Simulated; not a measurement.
**Single-point calculation of Hf$_{24}$N$_{23}$Cl (part 1 of 3)**

Hf$_{24}$N$_{23}$Cl (defect cell, 48 atoms in the cell), computed with DFT PBE, scalar-relativistic, plane waves, PAW, spin-polarised.

The structure derives from a Materials Project entry.

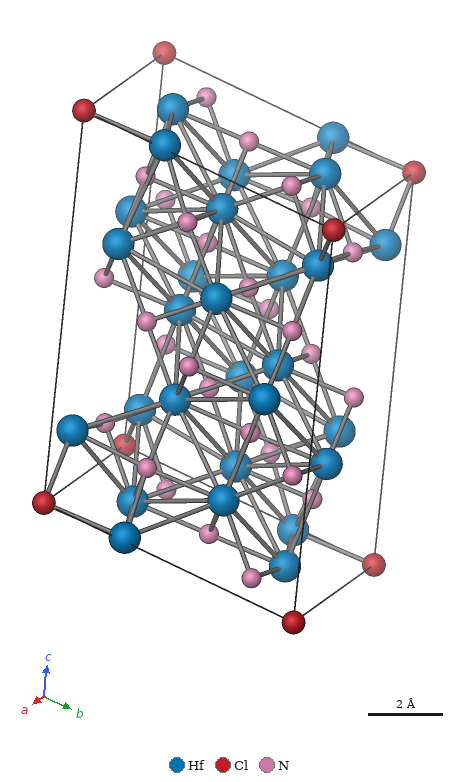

The input geometry (ball-and-stick view of the cell of the calculation, seen slightly off an axis). An atom can appear more than once, as a periodic image.

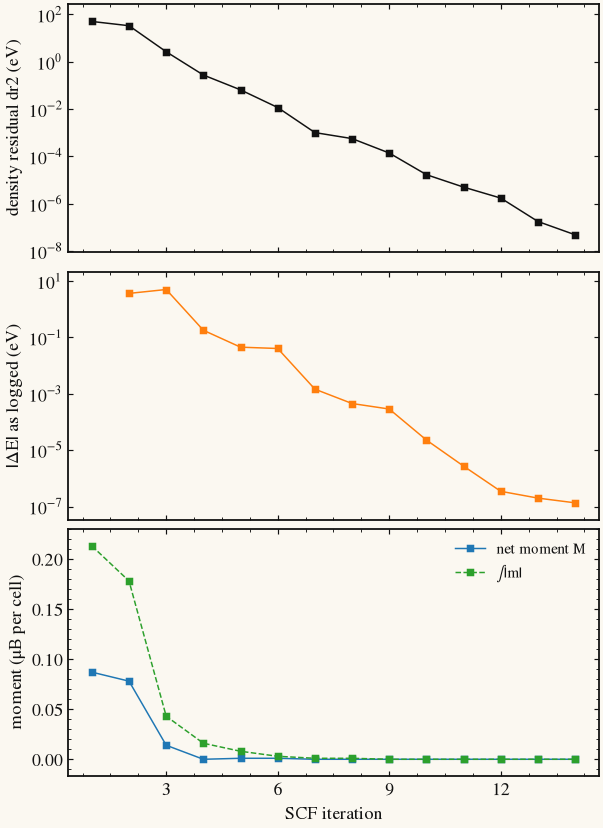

Convergence of the self-consistent field: density residual dr2, size of the energy change and magnetic moment against the SCF iteration. The residual falls at every step. The net moment stays at 0.0 μB per cell, and ∫|m| falls to zero.

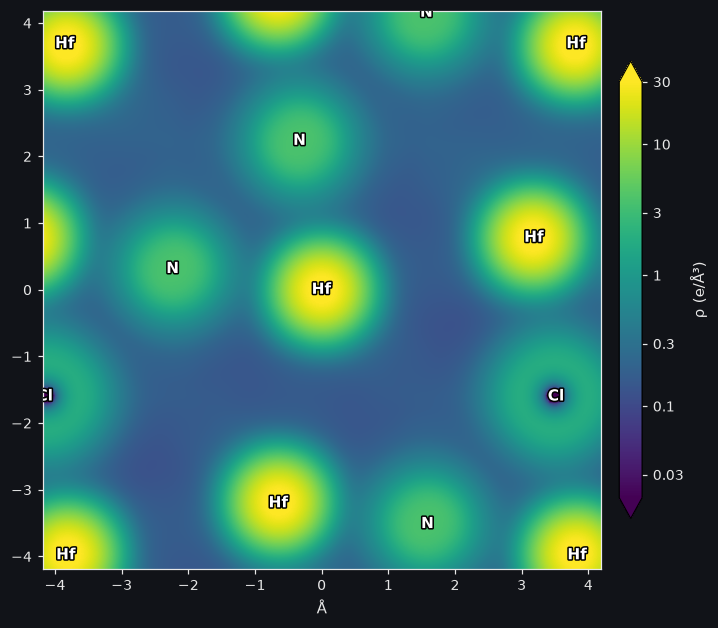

Valence electron density on the (001) plane of the calculation cell. Hf–Cl (2.40 Å): ρ at the midpoint is about 0.49 e/Å³. Hf–Hf (2.97 Å): ρ at the midpoint is about 0.22 e/Å³. Hf–N (2.26 Å): ρ at the midpoint is about 0.53 e/Å³. Hf–N (2.30 Å): ρ at the midpoint is about 0.48 e/Å³. Away from the nuclei the density in this plane falls to 0.13 e/Å³ at its lowest. In a PAW calculation such maps are meaningful between the atoms, not at the nuclei.

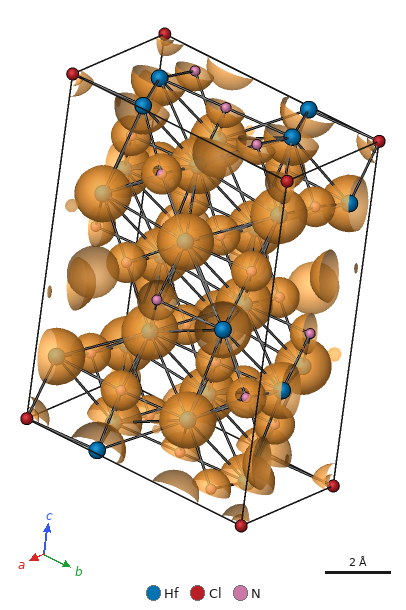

Isosurface of the valence electron density at 1.5 e/Å³ (orange), seen slightly off an axis. Sticks mark near contacts. The outline is the calculation cell. At this value the density breaks into separate islands; it holds about 75 % of the electrons treated as valence (semicore included). It is pinched off along the Hf–N (2.14 Å), Hf–Cl (2.40 Å), Hf–Hf (2.97 Å) and Hf–N (2.19 Å) contacts. On the grid the lowest density along these lines, outside the cores, is 0.67 e/Å³ (Hf–N, 2.14 Å), 0.49 e/Å³ (Hf–Cl, 2.40 Å), 0.22 e/Å³ (Hf–Hf, 2.97 Å) and 0.6 e/Å³ (Hf–N, 2.19 Å).

The input and output of the run follow.

**Input**
```yaml
crystal:
  lattice:
    - [-4.700862, 2.714044, 5.416768]
    - [4.700862, -2.714044, 5.416768]
    - [4.700862, 8.142132, -5.416767]
  atoms:
    - { symbol: Hf, position: [0.542959969, 0.2096151487, 0.0002258626] }
    - { symbol: Hf, position: [0.042015799, 0.6903719593, 0.0002406949], spin: 0.2 }
    - { symbol: Hf, position: [0.8644867979, 0.0433979148, 0.1779266193], spin: 0.2 }
    - { symbol: Hf, position: [0.3765692269, 0.5420511977, 0.1665414515] }
    - { symbol: Hf, position: [0.2075395935, 0.8763693025, 0.3327910715] }
    - { symbol: Hf, position: [0.7116849934, 0.3794511468, 0.3365359853] }
    - { symbol: Hf, position: [0.5410048297, 0.7099287715, 0.4993872839] }
    - { symbol: Hf, position: [0.0418426154, 0.2107798368, 0.5011016315] }
    - { symbol: Hf, position: [0.8749826742, 0.543782156, 0.6677056209] }
    - { symbol: Hf, position: [0.3753977705, 0.0431379097, 0.6639243985] }
    - { symbol: Hf, position: [0.2102548439, 0.3757340592, 0.8339214026] }
    - { symbol: Hf, position: [0.686807046, 0.8656732222, 0.8225338772], spin: 0.2 }
    - { symbol: Hf, position: [0.9587905675, 0.3112951837, 0.0002161615], spin: 0.2 }
    - { symbol: Hf, position: [0.4578362992, 0.792049555, 0.0002200211] }
    - { symbol: Hf, position: [0.3139961182, 0.1359877886, 0.1779150137], spin: 0.2 }
    - { symbol: Hf, position: [0.7905402588, 0.625926558, 0.1665231375] }
    - { symbol: Hf, position: [0.625400742, 0.9585212138, 0.3365297957] }
    - { symbol: Hf, position: [0.1258168868, 0.4578708639, 0.3327410281] }
    - { symbol: Hf, position: [0.9589525546, 0.7908751694, 0.4993460216] }
    - { symbol: Hf, position: [0.4597911497, 0.2917370773, 0.5010690591] }
    - { symbol: Hf, position: [0.2891191909, 0.6222170765, 0.6639185807] }
    - { symbol: Hf, position: [0.7932619046, 0.1252949831, 0.6676636327] }
    - { symbol: Hf, position: [0.624227759, 0.4596111005, 0.8339105447] }
    - { symbol: Hf, position: [0.1362933451, 0.9582557505, 0.8225214186], spin: 0.2 }
    - { symbol: Cl, position: [0.0004009876, 0.0008375348, 0.0002295407], spin: 0.2 }
    - { symbol: "N", position: [0.500393347, 0.500831393, 0.0002257006] }
    - { symbol: "N", position: [0.33300455, 0.8346185856, 0.166066345] }
    - { symbol: "N", position: [0.8336152617, 0.3328777728, 0.1660434343] }
    - { symbol: "N", position: [0.6668984019, 0.6673372112, 0.3332216709] }
    - { symbol: "N", position: [0.1664146849, 0.1668420159, 0.332275488] }
    - { symbol: "N", position: [0.0004019866, 0.5008302897, 0.5002253713] }
    - { symbol: "N", position: [0.5004042061, 0.0008331389, 0.5002292713] }
    - { symbol: "N", position: [0.3338915535, 0.3343254184, 0.6672310537] }
    - { symbol: "N", position: [0.8343753995, 0.8348093506, 0.668176268] }
    - { symbol: "N", position: [0.667802526, 0.1670488092, 0.8343879548] }
    - { symbol: "N", position: [0.1671773037, 0.6687905376, 0.8344099383] }
    - { symbol: "N", position: [0.2517065296, 0.2502383722, 0.0002150803] }
    - { symbol: "N", position: [0.749092725, 0.7514087437, 0.0002271643] }
    - { symbol: "N", position: [0.5844039885, 0.0848606908, 0.1682709421] }
    - { symbol: "N", position: [0.0859454128, 0.5864288221, 0.171345848] }
    - { symbol: "N", position: [0.9178495928, 0.9163932384, 0.3364861005] }
    - { symbol: "N", position: [0.4192390764, 0.4215534215, 0.3365208663] }
    - { symbol: "N", position: [0.2493666664, 0.7497729035, 0.4981367342] }
    - { symbol: "N", position: [0.7514320135, 0.251890303, 0.5023177812] }
    - { symbol: "N", position: [0.581558816, 0.5801092965, 0.6639394754] }
    - { symbol: "N", position: [0.0829504313, 0.0852685286, 0.663962411] }
    - { symbol: "N", position: [0.9148534752, 0.4152446042, 0.8291194885] }
    - { symbol: "N", position: [0.4163800988, 0.9168083935, 0.8321786246] }
magnetization:
  spin_polarized: true
basis:
  ecutwfc: 420
  fft_grid_basis: typed
kpoints:
  mp_grid: { grid: [2, 2, 2] }
hamiltonian:
  xc: pbe
  pseudopotentials: { kind: paw }
scf:
  occupations: { method: gaussian, width: 0.05 }
output:
  forces: true
  stress: false
  eigenvalues: true
  bader: true
  write_density: true
  volumetric_format: npy
  populations: true
```

Command:
```bash
dft run input.yaml --threads 8 --pin off --max-ram 16384MiB --backend cpu --events-out ev --progress --plain --runs-dir out
```

**The program's output**
```
Warning: the atoms were moved onto the symmetric positions of the space group found under crystal.symmetry.tolerance 1.0e-5 (fractional; no operation is sought that the atoms, as they stand in a round, miss by more than twice it, and no atom is moved by as much as it), and the run uses the moved positions. Before a round's move an operation carried an atom to 1.34e-4 Å from where it should land, the largest such distance. Atom 39 (counting from 0) moved farthest, by 6.68e-5 Å; the longest move in fractions of the cell, of whichever atom, is 0.97 of the tolerance, in 1 round. To run the atoms as typed, lower crystal.symmetry.tolerance until the operations that they miss are no longer found, or set crystal.symmetry.detect: false (a key that needs symmetry detection or time reversal refuses this as the deck is read). The positions used, in the order of the run's atom list: position: [0.5429604176208334, 0.2096139285416667, 0.00022902216666666298]; position: [0.04201119847083332, 0.6903695194916667, 0.00023836811666666296]; position: [0.8644953091208334, 0.043402213841666655, 0.17792870176666664]; position: [0.3765693166708333, 0.5420511802916667, 0.16654155481666666]; position: [0.20753742717083334, 0.8763682913916667, 0.3327898208166667]; position: [0.7116814839708333, 0.37944816684166666, 0.33653480371666666]; position: [0.5410054227208333, 0.7099269787916667, 0.4993852138166667]; position: [0.04184361312083336, 0.21078346539166665, 0.5011039063666666]; position: [0.8749814764208333, 0.5437867777416667, 0.6677083978166666]; position: [0.37539709697083334, 0.04313947964166666, 0.6639234028166666]; position: [0.21025587527083334, 0.3757348822916667, 0.8339252339666666]; position: [0.6868040466208333, 0.8656738484916667, 0.8225355331666666]; position: [0.9587859669708334, 0.31129274389166667, 0.00021383471666666296]; position: [0.45783674782083333, 0.7920483348416667, 0.00022318066666666297]; position: [0.31399311882083336, 0.13598841489166666, 0.17791666966666667]; position: [0.7905412901708334, 0.6259273810916667, 0.16652696886666665]; position: [0.6254000684708333, 0.9585227837416667, 0.3365288000166667]; position: [0.12581568902083334, 0.45787548564166664, 0.33274380501666667]; position: [0.9589535523208333, 0.7908787979916667, 0.4993482964666667]; position: [0.45979174272083334, 0.29173528459166664, 0.5010669890166667]; position: [0.28911568147083333, 0.6222140965416667, 0.6639173991166666]; position: [0.7932597382708334, 0.12529397199166667, 0.6676623820166666]; position: [0.6242278487708334, 0.45961108309166665, 0.8339106480166667]; position: [0.1363018563208333, 0.9582600495416667, 0.8225235010666667]; position: [0.00039858272083334183, 0.0008311316916666744, 0.00022610141666666296]; position: [0.5003985827208334, 0.5008311316916667, 0.00022610141666666296]; position: [0.33299959472083335, 0.8346160198916667, 0.16606529651666666]; position: [0.8336175617208333, 0.3328747492916667, 0.16604284941666667]; position: [0.6669020069208333, 0.6673370280916667, 0.33322141001666666]; position: [0.16641822542083337, 0.16684746434166664, 0.3322757114166667]; position: [0.00039858272083334183, 0.5008311316916667, 0.5002261014166667]; position: [0.5003985827208334, 0.0008311316916666744, 0.5002261014166667]; position: [0.3338951585208333, 0.3343252352916667, 0.6672307928166666]; position: [0.8343789400208333, 0.8348147990416667, 0.6681764914166666]; position: [0.6677975707208333, 0.16704624349166666, 0.8343869063166667]; position: [0.16717960372083335, 0.6687875140916667, 0.8344093534166667]; position: [0.25170548502083334, 0.25024594594166666, 0.00022005941666666297]; position: [0.7490916804208334, 0.7514163174416667, 0.00023214341666666295]; position: [0.5844105275708333, 0.08485728034166666, 0.16827226016666666]; position: [0.08594455152083331, 0.5864232406416667, 0.1713392811666667]; position: [0.9178481634708333, 0.9163934865916666, 0.33648794616666666]; position: [0.4192387129208333, 0.4215531941916667, 0.3365167968666667]; position: [0.24936590917083334, 0.7497724319416668, 0.4981355779166666]; position: [0.7514312562708334, 0.25188983144166666, 0.5023166249166666]; position: [0.5815584525208334, 0.5801090691916667, 0.6639354059666667]; position: [0.08294900197083334, 0.08526877679166667, 0.6639642566666667]; position: [0.9148526139208334, 0.41523902274166663, 0.8291129216666666]; position: [0.41638663787083335, 0.9168049830416667, 0.8321799426666666];
Engine: dft, aarch64-unknown-linux-gnu
Pseudopotentials: kind: paw
Pseudopotential: Hf, paw, valence charge 26, recommended cutoff 420 eV (normal), Hf.paw
Pseudopotential: Cl, paw, valence charge 7, recommended cutoff 420 eV (normal), Cl.paw
Pseudopotential: N, paw, valence charge 5, recommended cutoff 420 eV (normal), N.paw
Functional definition: PBE
  parameter kappa = 0.804
  parameter beta = 0.06672455060314922
  exchange = pbe_x(kappa = kappa, mu = beta*pi^2/3)
  correlation = pbe_c(beta = beta)
Crystal: 48 atoms, lattice volume = 552.872 Å³
Basis set: ecut = 420 eV, 10751 PW (Γ), exchange–correlation on 108×108×150 points (8 copies of the dense FFT grid, shifted against one another)
Bands: 449, of which v1, the nominal top of the filled ones, is band 373 counted from 1 (372 counted from 0)
Symmetry: 2 space group operations
Space group: P-1 (ITA 2), of the structure as read, at distance tolerance 8.2e-5 Å
Magnetic group: BNS 2.4 (UNI 4), of the structure as read, at distance tolerance 8.2e-5 Å
k-points: 8
Non-local potential: Hf, projectors of the file, l = 0: 3, l = 1: 2, l = 2: 2, l = 3: 3
Non-local potential: Cl, projectors of the file, l = 0: 2, l = 1: 2, l = 2: 2
Non-local potential: N, projectors of the file, l = 0: 2, l = 1: 2, l = 2: 1
PAW form: soft (Blöchl's): semilocal exchange-correlation on the pseudo side does not see the compensation charge
PAW one-centre angular grid: Hf, 590 points (default); XC on 64 Gauss nodes
PAW one-centre angular grid: Cl, 110 points (default); XC on 64 Gauss nodes
PAW one-centre angular grid: N, 110 points (default); XC on 64 Gauss nodes
Initial density: superposition of atomic densities (chi_scale 0.1, normalization cell, long waves kept (reshape's long-wave potential 0.13 eV rms))
Starting moments: Σ|m| = 1.4 μB on 7 of 48 sites
Initial wavefunctions: pseudopotential atomic-orbital guess
Functional: x = pbe(κ = 0.804, μ = 0.2195149727645171), c = pbe(β = 0.06672455060314922)
```

A run of the calculation behind this (48 atoms in its input) took 3.4 min on 8 threads of Arm Neoverse V1, with a peak memory of 8.9 GiB. The host was shared with other jobs. The program was a development build.
